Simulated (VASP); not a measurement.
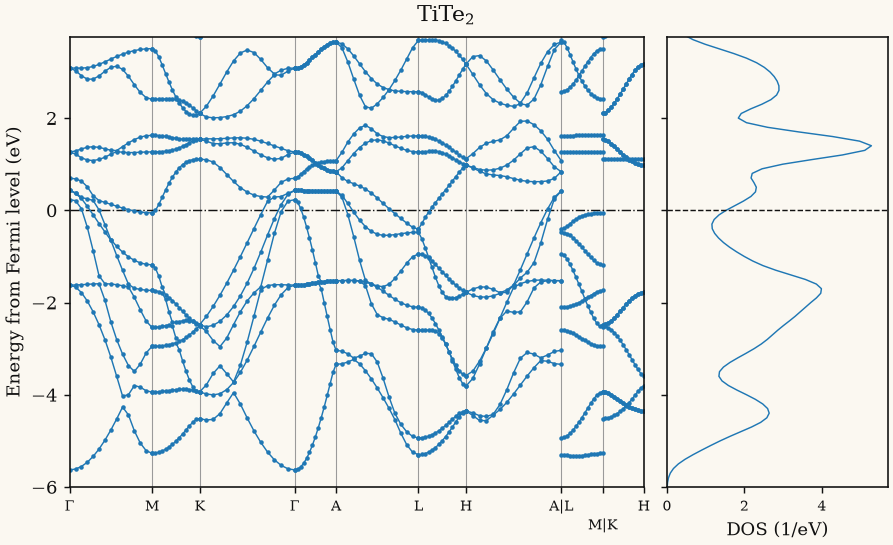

Band structure and density of states. Energies are counted from the Fermi level. The DOS curve is built from the levels of the k mesh with Gaussians 0.55 eV wide, which also blur the band edges; ripples of that width can come from the mesh.

> Which Bravais lattice do the labels of the path belong to?

A hexagonal (primitive) lattice: the path Γ–M–K–Γ–A–L–H–A|L–M|K–H runs through the special points of its Brillouin zone.

System: CdI2-type TiTe₂, space group P-3m1 (No. 164), 3 atoms in the cell; a = 3.697 Å, c = 6.384 Å (hexagonal axes).

Computed with VASP 6.6.1: PBE, VASP PAW PBE potentials, release 64 (Ti_sv, Te), no spin polarisation, no spin-orbit coupling, 15×15×8 k mesh, 520 eV cutoff, Gaussian smearing of 0.1 eV.

> Metal, semiconductor or insulator?

A metal: 4 bands cross the Fermi level along this path.

> Which levels at K lie nearest to the Fermi level?

At K the nearest levels lie 2.48 eV below and 1.11 eV above the Fermi level.

> What is the density of states at the Fermi level?

The density of states at the Fermi level is about 1.6 per eV and cell (mean within 0.25 eV), or 0.52 per atom.

Spin-orbit coupling is left out, which matters for Te. The cell was derived from a database entry in an earlier step, so it needn't be the measured one.

Run time: the PBE band structure behind this (3 atoms in its input) took 2.7 min on one MPI rank of Intel Xeon 6975P-C (Granite Rapids). Launch command: `mpirun -np 1 vasp_std > vasp.out`. The host was shared with other jobs, which can slow a run.
